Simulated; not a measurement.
## Geometry relaxation, with input and output: Mo (part 2 of 2)

Continued. System: Mo (4 atoms in the cell). Method: DFT PBE, scalar-relativistic, plane waves, PAW, no spin polarisation; cutoff 420 eV, 18×18×6 k-mesh, Gaussian smearing of 0.1 eV. The structure was made by swapping elements on the sites of another compound; it need not be a known phase. It belongs to a series of runs on one base structure; here: Re -> Mo on all its sites, cell and atoms relaxed.

Geometry of the input (Å; fractional positions):
```
2.8145  0.0000  0.0000
-1.4073  2.4375  0.0000
0.0000  0.0000  9.0724
Mo 0.0000  0.0000  0.0000
Mo 0.3333  0.6667  0.2500
Mo 0.0000  0.0000  0.5000
Mo 0.6667  0.3333  0.7500
```

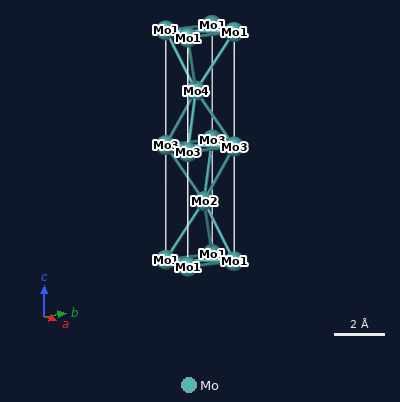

**Figure 1.** The geometry at step 4 of the log (ball-and-stick view of the cell of the calculation, seen slightly off an axis; atoms are numbered from 1 in the order of the input).

### The program's output, continued
```
SCF iter   1: F=—  HF=-19822.400926 eV  |F-HF|=—  |Δ(HF+E_count)|=         —  Δρ=1.78e-3  dr2=1.27e-3  ethr=2.11e-6  ⟨swp⟩=2.3  Hψ=27120  notcnv=0
preconditioner: auto → Kerker (q_TF=auto, 2.666 Å⁻¹)  [metal: Δε(μ)=0.014 eV  Ē_g=3.924 eV  σ=0.100 eV  W_gap=0.08  n_scr=14 (ndim 8)  ℏωp=22.7 eV  f_vac=0.000  D(μ)=5.12/eV (n_scr^D=64)]
SCF iter   2: F=—  HF=-19822.400688 eV  |F-HF|=—  |Δ(HF+E_count)|=   2.37e-4  Δρ=9.98e-4  dr2=4.31e-4  ethr=2.11e-6  ⟨swp⟩=1.0  Hψ=5032  notcnv=0
SCF iter   3: F=—  HF=-19822.400568 eV  |F-HF|=—  |Δ(HF+E_count)|=   1.20e-4  Δρ=1.18e-4  dr2=5.59e-6  ethr=7.70e-7  ⟨swp⟩=2.6  Hψ=7487  notcnv=0
SCF iter   4: F=—  HF=-19822.400625 eV  |F-HF|=—  |Δ(HF+E_count)|=   5.66e-5  Δρ=1.62e-5  dr2=5.47e-8  ethr=9.98e-9  ⟨swp⟩=2.3  Hψ=8671  notcnv=0
iter 5 did not close the SCF: its close was put off for the readings that it lacked (scf_convergence_deferred on its scf_iter line)
SCF iter   5: F=-19822.400625 eV  HF=-19822.400625 eV  |F-HF|=5.35e-10  |Δ(HF+E_count)|=   2.02e-8  Δρ=2.07e-6  dr2=1.14e-9  ethr=9.77e-11  ⟨swp⟩=1.4  Hψ=5529  notcnv=0
SCF iter   6: F=-19822.400625 eV  HF=-19822.400625 eV  |F-HF|=1.46e-11  |Δ(HF+E_count)|=  6.69e-10  Δρ=2.77e-7  dr2=1.92e-11  ethr=2.03e-12  ⟨swp⟩=1.4  Hψ=13422  notcnv=0
SCF 8 converged in 6 iterations: F = -19822.400625 eV  dr2 = 1.92e-11
relax step   8: F+E_penalty+E_count = -19822.40062488 eV  Δ(F+E_penalty+E_count) = -2.649e-3 eV  max|allowed force component| = 5.493e-18 eV/Å  Δτ_max = 0.0000 Å  P = -0.163 GPa  Ω = 64.361 Å³  energy of the carried Pulay correction = -5.603e-4 eV  (6 SCF iters, dr2 threshold 4.00e-7 eV, accepted)
Crystal: 4 atoms, lattice volume = 64.314 Å³
iter 1 solved again at ethr=6.48e-9 eV; its pass at ethr=3.10e-3 eV (dr2=3.63e-6 eV) is discarded
SCF iter   1: F=—  HF=-19822.400618 eV  |F-HF|=—  |Δ(HF+E_count)|=         —  Δρ=1.28e-4  dr2=6.49e-6  ethr=6.48e-9  ⟨swp⟩=3.1  Hψ=26590  notcnv=0
preconditioner: auto → Kerker (q_TF=auto, 2.666 Å⁻¹)  [metal: Δε(μ)=0.001 eV  Ē_g=3.926 eV  σ=0.100 eV  W_gap=0.01  n_scr=14 (ndim 8)  ℏωp=22.7 eV  f_vac=0.000  D(μ)=5.12/eV (n_scr^D=64)]
SCF iter   2: F=—  HF=-19822.400676 eV  |F-HF|=—  |Δ(HF+E_count)|=   5.76e-5  Δρ=7.20e-5  dr2=2.22e-6  ethr=6.48e-9  ⟨swp⟩=1.0  Hψ=5038  notcnv=0
iter 3 did not close the SCF: its close was put off for the readings that it lacked (scf_convergence_deferred on its scf_iter line)
SCF iter   3: F=-19822.400675 eV  HF=-19822.400675 eV  |F-HF|=6.11e-9  |Δ(HF+E_count)|=   5.68e-7  Δρ=8.63e-6  dr2=2.98e-8  ethr=3.97e-9  ⟨swp⟩=2.5  Hψ=7536  notcnv=0
iter 4 did not close the SCF: its close was put off for the readings that it lacked (scf_convergence_deferred on its scf_iter line)
SCF iter   4: F=-19822.400675 eV  HF=-19822.400675 eV  |F-HF|=8.73e-11  |Δ(HF+E_count)|=   1.82e-9  Δρ=1.08e-6  dr2=2.57e-10  ethr=5.31e-11  ⟨swp⟩=2.7  Hψ=9312  notcnv=0
iter 5 did not close the SCF: its close was put off for the readings that it lacked (scf_convergence_deferred on its scf_iter line)
SCF iter   5: F=-19822.400675 eV  HF=-19822.400675 eV  |F-HF|=0.00e0  |Δ(HF+E_count)|=  9.82e-11  Δρ=1.91e-7  dr2=8.94e-12  ethr=1.00e-12  ⟨swp⟩=1.1  Hψ=5156  notcnv=0
SCF iter   6: F=-19822.400675 eV  HF=-19822.400675 eV  |F-HF|=7.28e-12  |Δ(HF+E_count)|=    0.00e0  Δρ=2.97e-8  dr2=2.57e-13  ethr=1.00e-12  ⟨swp⟩=1.1  Hψ=10782  notcnv=0
SCF 9 converged in 6 iterations: F = -19822.400675 eV  dr2 = 2.57e-13
relax step   9: F+E_penalty+E_count = -19822.40067515 eV  Δ(F+E_penalty+E_count) = -5.027e-5 eV  max|allowed force component| = 8.963e-18 eV/Å  Δτ_max = 0.0000 Å  P = -0.009 GPa  Ω = 64.314 Å³  energy of the carried Pulay correction = -5.480e-4 eV  (6 SCF iters, dr2 threshold 1.55e-7 eV, accepted)
Basis set: ecut = 420 eV, 1281 PW (Γ), exchange–correlation on 40×40×144 points (8 copies of the dense FFT grid, shifted against one another)
Initial wavefunctions: pseudopotential atomic-orbital guess (no wavefunctions were taken with the density)
iter 1 solved again at ethr=1.30e-8 eV; its pass at ethr=3.10e-3 eV (dr2=7.29e-6 eV) is discarded
SCF iter   1: F=—  HF=-19822.401332 eV  |F-HF|=—  |Δ(HF+E_count)|=         —  Δρ=1.93e-4  dr2=2.03e-6  ethr=1.30e-8  ⟨swp⟩=3.3  Hψ=32726  notcnv=0
preconditioner: auto → Kerker (q_TF=auto, 2.666 Å⁻¹)  [metal: Δε(μ)=0.002 eV  Ē_g=3.926 eV  σ=0.100 eV  W_gap=0.01  n_scr=14 (ndim 8)  ℏωp=22.7 eV  f_vac=0.000  D(μ)=5.12/eV (n_scr^D=64)]
SCF iter   2: F=—  HF=-19822.401345 eV  |F-HF|=—  |Δ(HF+E_count)|=   1.27e-5  Δρ=9.91e-5  dr2=5.15e-7  ethr=3.62e-9  ⟨swp⟩=1.0  Hψ=5032  notcnv=0
SCF iter   3: F=—  HF=-19822.401350 eV  |F-HF|=—  |Δ(HF+E_count)|=   5.50e-6  Δρ=5.10e-6  dr2=3.48e-9  ethr=9.19e-10  ⟨swp⟩=2.9  Hψ=9363  notcnv=0
iter 4 did not close the SCF: its close was put off for the readings that it lacked (scf_convergence_deferred on its scf_iter line)
SCF iter   4: F=-19822.401350 eV  HF=-19822.401350 eV  |F-HF|=4.37e-11  |Δ(HF+E_count)|=   4.53e-9  Δρ=4.09e-7  dr2=4.32e-11  ethr=6.22e-12  ⟨swp⟩=2.4  Hψ=8174  notcnv=0
iter 5 did not close the SCF: its close was put off for the readings that it lacked (scf_convergence_deferred on its scf_iter line)
SCF iter   5: F=-19822.401350 eV  HF=-19822.401350 eV  |F-HF|=0.00e0  |Δ(HF+E_count)|=  5.09e-11  Δρ=9.04e-8  dr2=3.67e-12  ethr=1.00e-12  ⟨swp⟩=1.0  Hψ=5032  notcnv=0
iter 6 did not close the SCF: its close was put off for the readings that it lacked (scf_convergence_deferred on its scf_iter line)
SCF iter   6: F=-19822.401350 eV  HF=-19822.401350 eV  |F-HF|=3.64e-12  |Δ(HF+E_count)|=  3.64e-12  Δρ=1.33e-8  dr2=6.37e-14  ethr=1.00e-12  ⟨swp⟩=1.0  Hψ=5032  notcnv=0
iter 7 did not close the SCF: its close was put off for the readings that it lacked (scf_convergence_deferred on its scf_iter line)
SCF iter   7: F=-19822.401350 eV  HF=-19822.401350 eV  |F-HF|=0.00e0  |Δ(HF+E_count)|=    0.00e0  Δρ=2.40e-9  dr2=2.51e-15  ethr=1.00e-12  ⟨swp⟩=1.0  Hψ=5032  notcnv=0
SCF iter   8: F=-19822.401350 eV  HF=-19822.401350 eV  |F-HF|=3.64e-12  |Δ(HF+E_count)|=  3.64e-12  Δρ=5.65e-10  dr2=1.74e-16  ethr=1.00e-12  ⟨swp⟩=1.0  Hψ=10656  notcnv=0
SCF 10 converged in 8 iterations: F = -19822.401350 eV  dr2 = 1.74e-16
relax step  10: F+E_penalty+E_count = -19822.40135012 eV  Δ(F+E_penalty+E_count) = -6.750e-4 eV  max|allowed force component| = 1.156e-17 eV/Å  Δτ_max = 0.0000 Å  P = -0.004 GPa  Ω = 64.314 Å³  stress off target by 2.04e-2 GPa  SCF on the basis re-selected at this cell (its energy is not comparable with the rows above)  (8 SCF iters)
```

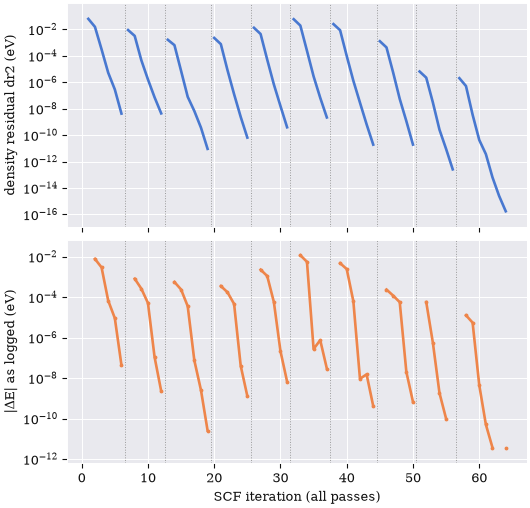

**Figure 2.** Convergence of the self-consistent field: density residual dr2 and size of the energy change against the SCF iteration. The dotted lines part the SCF passes of the relaxation: geometry steps, rejected trials and re-solves on a re-selected basis. The 10 passes take 6 to 8 iterations each, 64 in all.

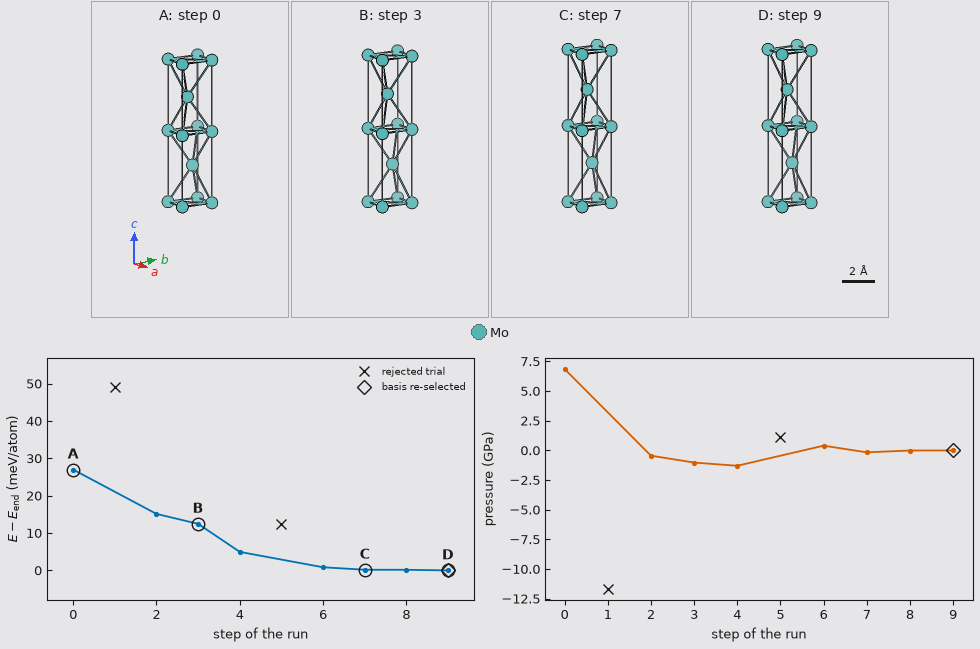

**Figure 3.** Frames of the relaxation (ball-and-stick view of the cell of the calculation, seen slightly off an axis) above the curves, on which the letters mark them (the first geometry is step 0 here and step 1 in the log).

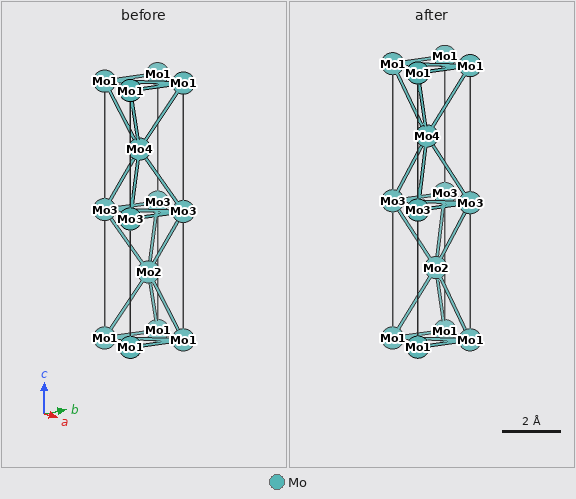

**Figure 4.** Before (left) and after (right) the relaxation, at one scale (ball-and-stick view of the cell of the calculation, seen slightly off an axis). No atom moves by more than 0.005 Å relative to the cell. The drawn cell changes as follows: a = b 2.815 → 2.769 Å (−1.6 %), c 9.072 → 9.688 Å (+6.8 %); the volume changes by +3.3 %. Among the contacts that change: Mo1–Mo2 2.790 → 2.902 Å, Mo1–Mo1 2.815 → 2.769 Å. The space group stays P6_3/mmc (No. 194). Over 8 geometry steps the energy falls by 26.8 meV per atom. All forces vanish by symmetry, so only the cell relaxes. The pressure goes from 6.86 to 0.00 GPa. The line search rejected the trial steps at points 1, 5 (counted from 0) and went back. A last SCF at the same geometry on a re-selected plane-wave basis shifts the energy by −0.2 meV per atom. (Atoms are counted from 1 in the order of the input.)

```
basis re-selected at this cell: Δ(F+E_penalty+E_count) = -6.750e-4 eV, ΔP = +0.006 GPa vs the last step (what re-selecting the basis moved, of the pressure what is left beyond the Pulay correction that the steps carried, after the strain that the cell walked since its last selection, with what the two solves' SCF thresholds leave and, on support functions, any second-order correction that the steps lacked; it is no measure of the basis error at this ecutwfc). The dense FFT grid was sized anew with the basis: this SCF ran on 20×20×72 points, the steps before it on 20×20×64, so part of this shift can come from that change (see relax.cell in the input reference). This SCF's stress stands 2.04e-2 GPa from its target on what of the cell is left free (relax.cell.stress_tol is 1.00e-1 GPa) and its largest allowed force component is 1.16e-17 eV/Å (relax.f_tol is 1.00e-2 eV/Å): within both
SCF converged after 8 iterations
Free energy (F): -19822.401350 eV
Harris-Foulkes:  -19822.401350 eV  (|F-HF|=3.64e-12)
Internal energy: -19822.375735 eV  (E = F + TS)
E sigma→0 (E₀):  -19822.388543 eV
Entropy (-TS):   -0.025615 eV (-6.404 meV/atom)
Fermi energy:    20.101346 eV
--- Per-component energies (eV) ---
  E_band       = -249.646378
  E_kinetic    = 1763.079650
  E_local      = -3235.612555  (includes V_loc(G=0)·N_el)
  E_nonlocal   = 572.701136
  E_hartree    = 1070.617442
  E_xc         = -732.987910
  E_vxc        = -914.749376  (∫ρ·V_xc dr)
  E_paw        = -12805.395283  (= ΣΔE_a)
  E_vpaw       = -576.300277  (= ΣTr[D̂ρ^β])
  E_aug_tail   = 0.000162  (compensation charges beyond the density's cutoff)
  E_ewald      = -6454.778376
  E_smearing   = -0.025615  (= −TS)
  E_closure    = 0.000000  (closes the sum)
  Σ components = -19822.401350   (vs F -19822.401350, Δ=0.00e0)
--- Forces (eV/Å), atoms counted from 1 ---
  atom   1  Mo     0.00000000     0.00000000     0.00000000
  atom   2  Mo     0.00000000     0.00000000    -0.00000000
  atom   3  Mo     0.00000000     0.00000000    -0.00000000
  atom   4  Mo    -0.00000000    -0.00000000     0.00000000
  max |Σ_I F_I| component: 1.73e-18 eV/Å
--- Stress (GPa, compression-positive) ---
       -0.015493       0.000000       0.000000
        0.000000      -0.015493       0.000000
        0.000000       0.000000       0.020392
  P = ⅓ Tr σ = -0.0035 GPa (-0.035 kbar)
--- Band table (eV; the first three rows and the last of 148) ---
  k-point 0: bands = ["-40.7255", "-40.6542", "-40.6294", "-40.5567", "-15.2945", "-14.7721", "-14.7556", "-14.2024", "-14.0989", "-14.0989", "-14.0538", "-14.0538", "-14.0274", "-14.0274", "-13.9818", "-13.9818", "13.3035", "15.0138", "15.0200", "15.4266", "18.3045", "18.3314", "18.5725", "19.3409", "19.3409", "19.4670", "19.4670", "19.7117", "19.7117", "19.8718", "19.8718", "20.8628", "21.6970", "21.6970"]
  k-point 1: bands = ["-40.7227", "-40.6667", "-40.6169", "-40.5596", "-15.2768", "-14.9041", "-14.6215", "-14.2220", "-14.0970", "-14.0970", "-14.0604", "-14.0604", "-14.0208", "-14.0208", "-13.9837", "-13.9837", "13.3680", "14.6431", "15.2835", "15.4342", "18.2241", "18.5438", "18.6024", "19.3558", "19.3558", "19.4750", "19.4750", "19.6995", "19.6995", "19.8485", "19.8485", "20.6961", "21.7371", "21.7371"]
  k-point 2: bands = ["-40.7146", "-40.6852", "-40.5981", "-40.5680", "-15.2250", "-15.0328", "-14.4872", "-14.2796", "-14.0915", "-14.0915", "-14.0720", "-14.0720", "-14.0091", "-14.0091", "-13.9893", "-13.9893", "13.5568", "14.2326", "15.4190", "15.4511", "18.2608", "18.4652", "19.0779", "19.3966", "19.3966", "19.4802", "19.4802", "19.6882", "19.6882", "19.7894", "19.7894", "20.2544", "21.8455", "21.8455"]
  k-point 147: bands = ["-40.4380", "-40.4380", "-40.4130", "-40.4130", "-15.0307", "-15.0307", "-14.9896", "-14.9896", "-14.8731", "-14.8731", "-14.8383", "-14.8383", "-14.4483", "-14.4483", "-14.4447", "-14.4447", "16.5849", "16.5849", "17.3499", "17.3499", "17.7433", "17.7433", "17.7633", "17.7633", "18.8942", "18.8942", "18.8961", "18.8961", "20.5005", "20.5005", "21.3030", "21.3030", "23.1935", "23.1935"]
--- Relaxed structure (9 steps of the walk, 7 accepted, 1 SCFs on fresh bases) ---
  F+E_penalty+E_count = -19822.40135012 eV   max|allowed force component| = 1.156e-17 eV/Å   (the final SCF, on the basis selected at the relaxed cell)
  cell:  # Å, volume = 64.3142 Å³
    - [2.768667938225037, -2.8397218237300812e-11, -2.75460954464381e-29]
    - [-1.384333969087926, 2.3977367691605656, 2.325574609850495e-18]
    - [-1.1435879943071269e-32, 8.655983958536516e-18, 9.688012007370329]
  atoms:
    - { symbol: Mo, position: [-5.5667594396434114e-36, -1.327190089464494e-35, -1.4730202635231224e-51] }
    - { symbol: Mo, position: [0.3333333333333334, 0.6666666666666667, 0.25] }
    - { symbol: Mo, position: [-1.925929944387236e-34, 0.0, 0.5] }
    - { symbol: Mo, position: [0.6666666666666669, 0.3333333333333333, 0.75] }
```

### Trajectory as extended XYZ (Å, eV, eV/Å), 10 frames, from step=1 to step=10
```
4
Lattice="2.8145 0.0000 0.0000 -1.4073 2.4375 0.0000 0.0000 0.0000 9.0724" Properties=species:S:1:pos:R:3:forces:R:3 step=1 energy=-19822.29335 pressure_GPa=6.86
Mo    0.0000    0.0000    0.0000    0.0000   0.0000   0.0000
Mo    0.0000    1.6250    2.2681    0.0000   0.0000   0.0000
Mo    0.0000    0.0000    4.5362    0.0000   0.0000   0.0000
Mo    1.4073    0.8125    6.8043    0.0000   0.0000   0.0000
4
Lattice="2.8765 0.0000 0.0000 -1.4383 2.4912 0.0000 0.0000 0.0000 9.4334" Properties=species:S:1:pos:R:3:forces:R:3 step=2 energy=-19822.20527 pressure_GPa=-11.66 accepted=F
Mo    0.0000    0.0000    0.0000    0.0000   0.0000   0.0000
Mo    0.0000    1.6608    2.3583    0.0000   0.0000   0.0000
Mo    0.0000    0.0000    4.7167    0.0000   0.0000   0.0000
Mo    1.4383    0.8304    7.0750    0.0000   0.0000   0.0000
4
Lattice="2.8289 0.0000 0.0000 -1.4145 2.4499 0.0000 0.0000 0.0000 9.2484" Properties=species:S:1:pos:R:3:forces:R:3 step=3 energy=-19822.34083 pressure_GPa=-0.44
Mo    0.0000    0.0000    0.0000    0.0000   0.0000   0.0000
Mo    0.0000    1.6333    2.3121    0.0000   0.0000   0.0000
Mo    0.0000    0.0000    4.6242    0.0000   0.0000   0.0000
Mo    1.4145    0.8166    6.9363    0.0000   0.0000   0.0000
4
Lattice="2.8209 0.0000 0.0000 -1.4104 2.4430 0.0000 0.0000 0.0000 9.3290" Properties=species:S:1:pos:R:3:forces:R:3 step=4 energy=-19822.35144 pressure_GPa=-1.02
Mo    0.0000    0.0000    0.0000    0.0000   0.0000   0.0000
Mo    0.0000    1.6286    2.3323    0.0000   0.0000   0.0000
Mo    0.0000    0.0000    4.6645    0.0000   0.0000   0.0000
Mo    1.4104    0.8143    6.9968    0.0000   0.0000   0.0000
4
Lattice="2.7982 0.0000 0.0000 -1.3991 2.4233 0.0000 0.0000 0.0000 9.5104" Properties=species:S:1:pos:R:3:forces:R:3 step=5 energy=-19822.38149 pressure_GPa=-1.29
Mo    0.0000    0.0000    0.0000    0.0000   0.0000   0.0000
Mo    0.0000    1.6155    2.3776    0.0000   0.0000   0.0000
Mo    0.0000    0.0000    4.7552    0.0000   0.0000   0.0000
Mo    1.3991    0.8078    7.1328    0.0000   0.0000   0.0000
4
Lattice="2.7339 0.0000 0.0000 -1.3669 2.3676 0.0000 0.0000 0.0000 9.9428" Properties=species:S:1:pos:R:3:forces:R:3 step=6 energy=-19822.35195 pressure_GPa=1.16 accepted=F
Mo    0.0000    0.0000    0.0000    0.0000   0.0000   0.0000
Mo    0.0000    1.5784    2.4857    0.0000   0.0000   0.0000
Mo    0.0000    0.0000    4.9714    0.0000   0.0000   0.0000
Mo    1.3669    0.7892    7.4571    0.0000   0.0000   0.0000
4
Lattice="2.7755 0.0000 0.0000 -1.3877 2.4036 0.0000 0.0000 0.0000 9.6136" Properties=species:S:1:pos:R:3:forces:R:3 step=7 energy=-19822.39797 pressure_GPa=0.40
Mo    0.0000    0.0000    0.0000    0.0000   0.0000   0.0000
Mo    0.0000    1.6024    2.4034    0.0000   0.0000   0.0000
Mo    0.0000    0.0000    4.8068    0.0000   0.0000   0.0000
Mo    1.3877    0.8012    7.2102    0.0000   0.0000   0.0000
4
Lattice="2.7686 0.0000 0.0000 -1.3843 2.3977 0.0000 0.0000 0.0000 9.6955" Properties=species:S:1:pos:R:3:forces:R:3 step=8 energy=-19822.40062 pressure_GPa=-0.16
Mo    0.0000    0.0000    0.0000    0.0000   0.0000   0.0000
Mo    0.0000    1.5985    2.4239    0.0000   0.0000   0.0000
Mo    0.0000    0.0000    4.8478    0.0000   0.0000   0.0000
Mo    1.3843    0.7992    7.2716    0.0000   0.0000   0.0000
4
Lattice="2.7687 0.0000 0.0000 -1.3843 2.3977 0.0000 0.0000 0.0000 9.6880" Properties=species:S:1:pos:R:3:forces:R:3 step=9 energy=-19822.40068 pressure_GPa=-0.01
Mo    0.0000    0.0000    0.0000    0.0000   0.0000   0.0000
Mo    0.0000    1.5985    2.4220    0.0000   0.0000   0.0000
Mo    0.0000    0.0000    4.8440    0.0000   0.0000   0.0000
Mo    1.3843    0.7992    7.2660    0.0000   0.0000   0.0000
4
Lattice="2.7687 0.0000 0.0000 -1.3843 2.3977 0.0000 0.0000 0.0000 9.6880" Properties=species:S:1:pos:R:3:forces:R:3 step=10 energy=-19822.40135 pressure_GPa=-0.00
Mo    0.0000    0.0000    0.0000    0.0000   0.0000   0.0000
Mo    0.0000    1.5985    2.4220    0.0000   0.0000   0.0000
Mo    0.0000    0.0000    4.8440    0.0000   0.0000   0.0000
Mo    1.3843    0.7992    7.2660    0.0000   0.0000   0.0000
```

Cost: the PBE cell relaxation behind this (4 atoms in its input) took 2.6 min on one thread of Arm Neoverse V1, with a peak memory of 0.49 GiB. Launch command: `dft run input.yaml --threads 1 --pin off --max-ram 2560MiB --backend cpu --events-out ev --progress --plain --runs-dir out`. The host was shared, so the time is rough. The program was a development build.
